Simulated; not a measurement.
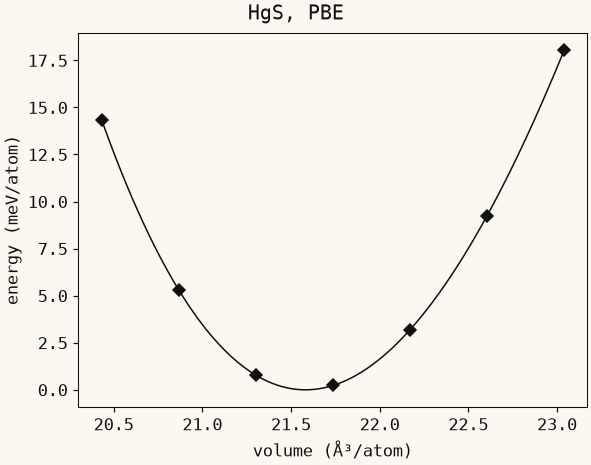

The picture above shows the energy against volume for HgS, space group Fm-3m (No. 225).

Cell as given: a = 3.947 Å, b = 3.947 Å, c = 3.947 Å, α = 60.00°, β = 60.00°, γ = 60.00°; 2 atoms.

Method: plane-wave DFT, no spin polarisation; energies at scaled volumes of the given cell, shape and fractions fixed, counted from the fit's minimum, third-order Birch-Murnaghan fit. Level: PBE.

k mesh 8×8×8; occupations Fermi–Dirac; smearing width 0.05 eV; potentials JTH PAW; wave cutoff 870 eV; density cutoff 3480 eV.

What equilibrium volume and bulk modulus follow from the curve?

Answer. A third-order Birch–Murnaghan fit gives V0 = 21.58 Å³/atom, B0 = 67.1 GPa and B′ = 5.2.

Limits of the calculation: spin-orbit coupling left out, heavy elements.

Time and hardware: the PBE equation of state behind this (2 atoms in its input) needed 12 s of wall time on 2 threads of Arm Neoverse V1. The host was shared with other jobs. The program was a development build.
